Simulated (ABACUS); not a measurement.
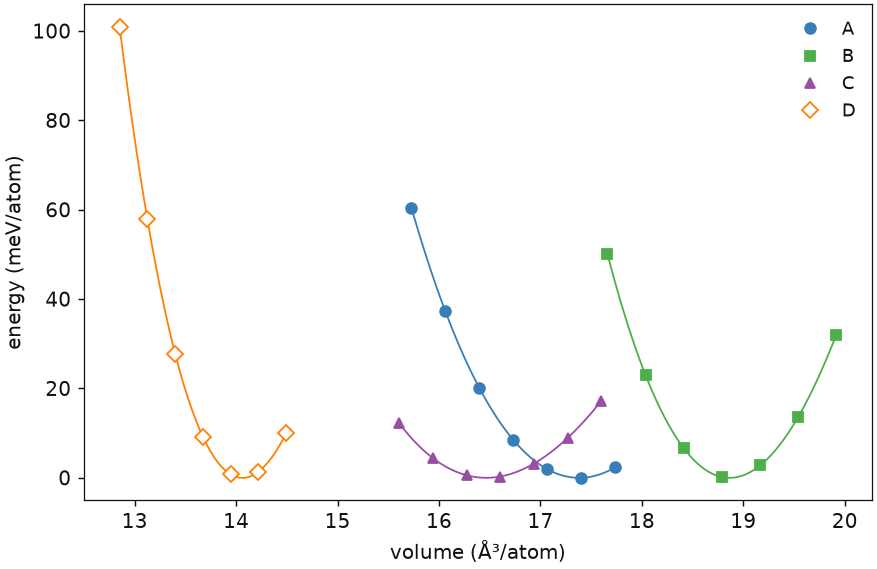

The figure shows the energy against volume, with one curve for each element, for Al, Rh, Ta and Ti (all in space group Fm-3m (No. 225)). The labels are replaced by letters.

Computed with ABACUS 3.10.1: DFT in plane waves or numerical atomic orbitals with pseudopotentials, no spin polarisation; energies at scaled volumes of the given cell, shape and fractions fixed, counted from the fit's minimum, third-order Birch-Murnaghan fit. Level: PBE.

occupations Fermi–Dirac; smearing width 0.05 eV; potentials PseudoDojo NC SR 0.4.1 PBE standard.

Q: Which letter stands for which compound?

A: A: Ti; B: Ta; C: Al; D: Rh.

Timing: 32 timed runs behind this (PBE equation of state) took 1.4 to 39 s of wall time each (median 1.7 s), on 4 MPI ranks of various AMD EPYC and Intel Xeon processors. The hosts were shared with other jobs.
